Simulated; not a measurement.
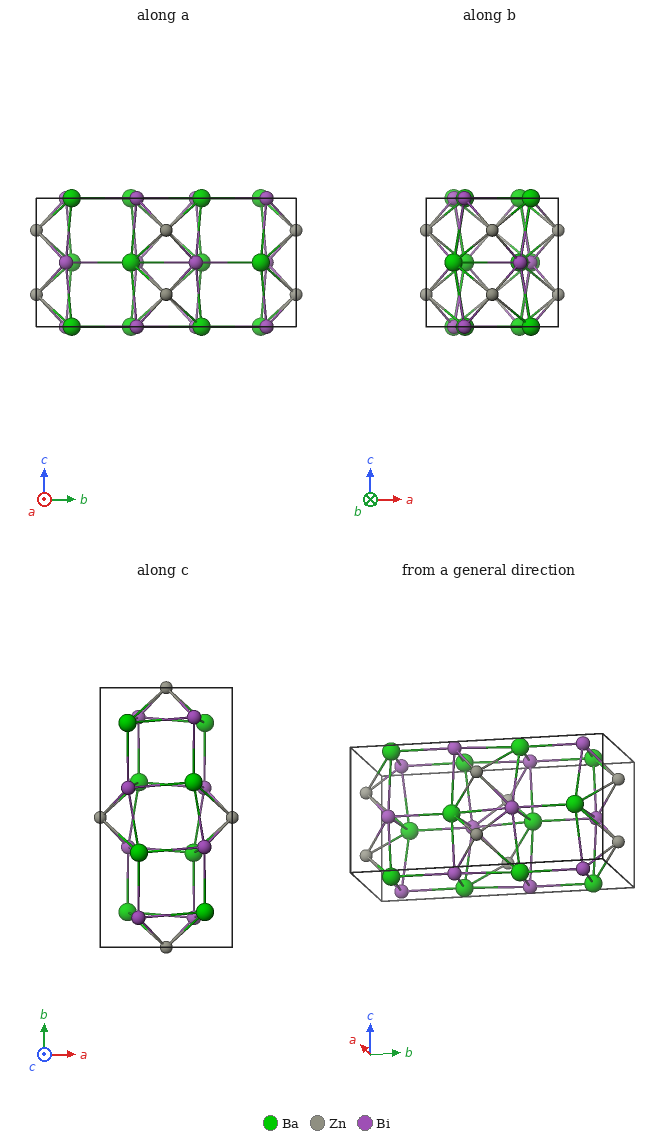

Ball-and-stick drawing of the structure, looking along the a axis, along the b axis, along the c axis and from a general direction. The conventional unit cell is outlined; an atom on or near a face, edge or corner is repeated at each equivalent position.

Size of the cell: a = 7.280 Å, b = 14.325 Å, c = 7.089 Å, α = 90.00°, β = 90.00°, γ = 90.00°.

Determine the stoichiometry.

Answer. Ba2ZnBi2. The cell holds 8 Ba, 4 Zn, 8 Bi, counting shared atoms by their share.

Give the crystal system and centring.

Answer. Body-centred orthorhombic.

What space-group symmetry does the structure have?

Answer. Ibam (No. 72), with Ba on 8j, Zn on 4b and Bi on 8j.

Describe the bonded network.

Answer. With all bonds counted the structure is a three-dimensional framework. Leaving out the bonds to Ba, what remains is ZnBi2 chains along [001].

Provenance: a measured structure from the Crystallography Open Database. Earlier steps of the study, as a rule a relaxation of our own, may have changed the cell and positions, so they can lie some per cent off the listed ones. It was the input of a calculation with the program.

Timing: the PBE single point behind this (10 atoms in its input) took 32 s of wall time on one thread of virtual AMD Turin (Zen 5), with a peak memory of 0.87 GiB. The command was `dft run input.yaml --threads 1 --pin off --max-ram 2560MiB --backend cpu --events-out ev --progress --plain --runs-dir out`. The host was shared with other jobs. The program was a development build.
